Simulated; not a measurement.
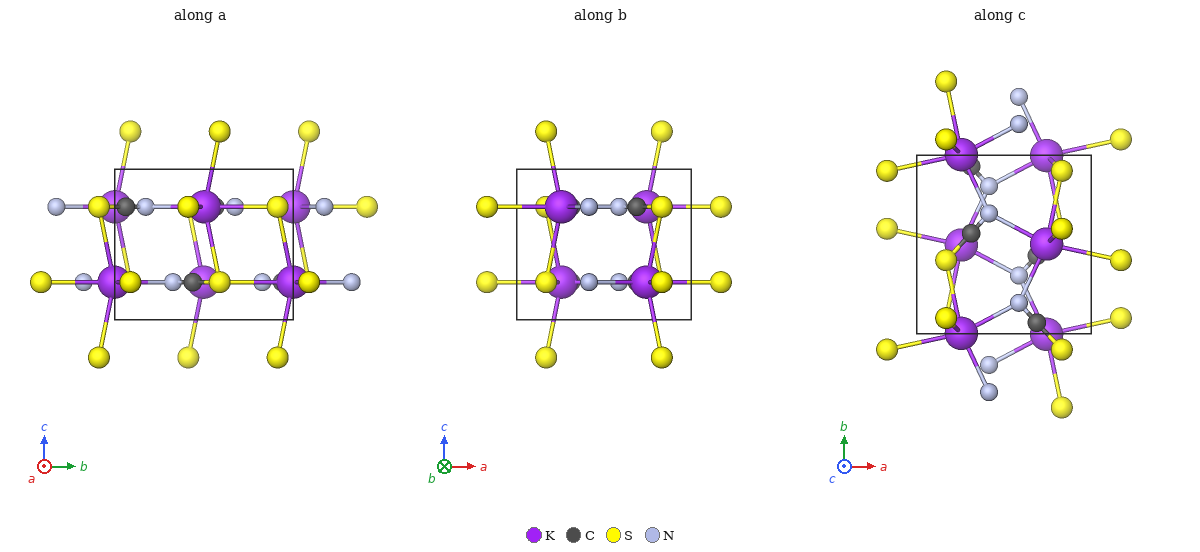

Ball-and-stick representation of a periodic structure, projected along the a axis, along the b axis and along the c axis. The wireframe shows the conventional unit cell. Some atoms of the next cells are drawn as well.

Cell dimensions are a = 7.83 Å, b = 8.01 Å, c = 6.75 Å, α = 90.00°, β = 90.00°, γ = 90.00°.

The composition is KCSN.

**Which of the 230 space groups is it?**

Pbcm (No. 57), with K on 4d, C on 4d, S on 4d and N on 4d.

**What is the coordination of C?**

One S and one N in a nearly linear arrangement (about 1.6 Å to S, 1.2 Å to N).

**Describe the connectivity.**

With all bonds counted the structure is a three-dimensional framework. Leaving out the bonds to K, what remains is separate CSN groups.

Provenance: a structure listed in the Materials Project. Earlier steps of the study may have refined or changed the cell and positions. A calculation with the program used it as input.

At this level of theory the cell isn't at rest (force components up to 1.5 eV/Å), so its distances can differ from those at equilibrium, the more so the softer the solid.

The run behind this (16 atoms in its input) took 2.2 min (wall time) on one thread of Intel Xeon Platinum 8259CL (Skylake/Cascade Lake). Launch command: `dft run input.yaml --threads 1 --pin off --max-ram 2560MiB --backend cpu --events-out ev --progress --plain --runs-dir out`. The host was shared, and the program was a development build.
